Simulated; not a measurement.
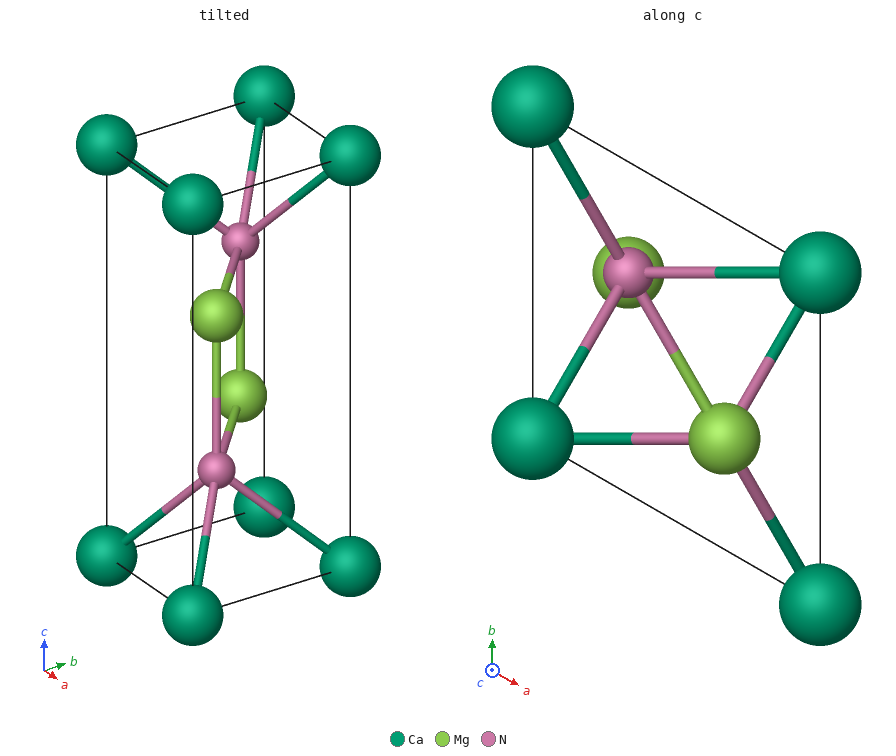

Structure drawing (ball-and-stick), viewed slightly off an axis and along the c axis. One conventional unit cell is outlined, and atoms on its boundary appear in each equivalent place. Cell: a = 3.55 Å, b = 3.55 Å, c = 6.12 Å, α = 90.00°, β = 90.00°, γ = 120.00°.

Starting structure: a structure listed in the Materials Project. Earlier steps of the study may have refined or changed the cell and positions. It was run through an electronic-structure code as a DFT input.

Caption:

Answer. The structure is one of CaMg2N2. It is primitive hexagonal, space group P-3m1 (No. 164). The structure is of the kind named CaAl₂Si₂ type. The cell comprises 1 formula unit: 1 Ca, 2 Mg, 2 N. Each Ca has six N in a distorted octahedral arrangement at about 2.6 Å. Mg is coordinated by four N in a distorted tetrahedral arrangement at about 2.1 to 2.3 Å. Around each N lie four Mg and three Ca (about 2.1 to 2.3 Å to Mg, 2.6 Å to Ca). With all bonds counted the structure is a three-dimensional framework. Leaving out the bonds to Ca, what remains is MgN layers parallel to (001).

All computed values are from DFT PBE, scalar-relativistic, plane waves, PAW. Settings: a cutoff energy of 420 eV, a 9×9×6 mesh of k-points, Gaussian smearing of 0.02 eV, no spin polarisation.

Is it conducting or gapped at this level?

Answer. A semiconductor at this level, with a gap of 2.02 eV, direct.

What net charge does each kind of atom have (Bader)?

Answer. Ca +1.38 e; Mg +1.60 e; N -2.29 e.

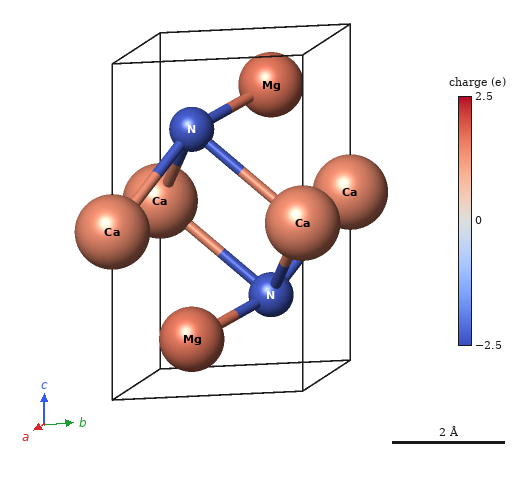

The atoms coloured by those charges. The run's cell of 5 atoms is drawn, so axes and origin can differ from the first picture.

Is the structure in equilibrium?

Answer. Yes. All forces vanish to within 0.01 eV/Å. The pressure is 0.0 GPa, close to zero.

Timing: the PBE single point behind this (5 atoms in its input) needed 45 s (wall time) on one thread (processor not recorded). The program was a development build.
